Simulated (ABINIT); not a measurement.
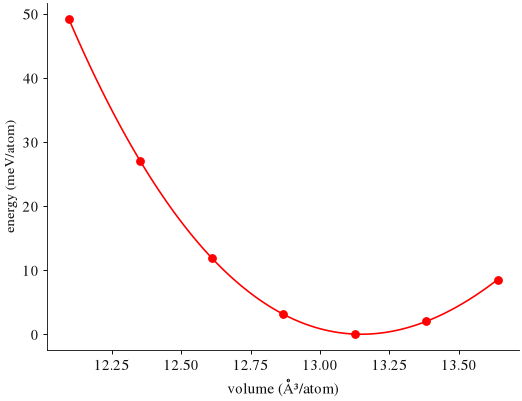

The plot gives the computed energy against volume for BaTiO₃, space group Amm2 (No. 38).

The given structure:
```cif
data_structure
_symmetry_space_group_name_H-M 'P 1'
_symmetry_Int_Tables_number 1
_cell_length_a 3.9855
_cell_length_b 4.0178
_cell_length_c 4.0178
_cell_angle_alpha 89.834
_cell_angle_beta 90.000
_cell_angle_gamma 90.000
_cell_volume 64.34
loop_
_atom_site_label
_atom_site_type_symbol
_atom_site_fract_x
_atom_site_fract_y
_atom_site_fract_z
_atom_site_occupancy
Ba1 Ba 0.00000 0.00000 0.00000 1
Ti1 Ti 0.50000 0.51240 0.51240 1
O1 O 0.50000 0.99184 0.50524 1
O2 O 0.50000 0.50524 0.99184 1
O3 O 0.00000 0.48740 0.48740 1
```

How it was computed, with ABINIT 10.8.3: plane-wave DFT, no spin polarisation; energies at scaled volumes of the given cell, shape and fractions fixed, counted from the fit's minimum, third-order Birch-Murnaghan fit. Level: PBE.

k mesh 7×7×7; occupations Fermi–Dirac; smearing width 0.05 eV; potentials JTH PAW PBE v2.0; wave cutoff 625.9 eV; program settings ecut fine grid 1224.51 eV.

From this curve and the settings, what does the calculation give for the pressure at the same points?

The pressure falls from 16.02 GPa at volume 12.10 Å³/atom to −5.54 GPa at 13.64 Å³/atom, and changes sign near 13.14 Å³/atom.

```tsv
volume (Å³/atom)	pressure (GPa)
12.10	16.02
12.35	11.38
12.61	7.21
12.87	3.48
13.12	0.15
13.38	-2.84
13.64	-5.54
```

Keep in mind: jth ba apart from other sets; pressures at fixed basis lie under the slope of the energies; the atomic fractions, and in a volume scan the shape, are frozen while scaling, which makes layered, chain and framework solids too stiff.

Timing: the PBE equation of state behind this (5 atoms in its input) took 5.6 min on 4 MPI ranks of Arm Neoverse V1. Launch command: `mpirun --bind-to none -np 4 abinit run.abi > log 2>&1`. The host was shared with other jobs.
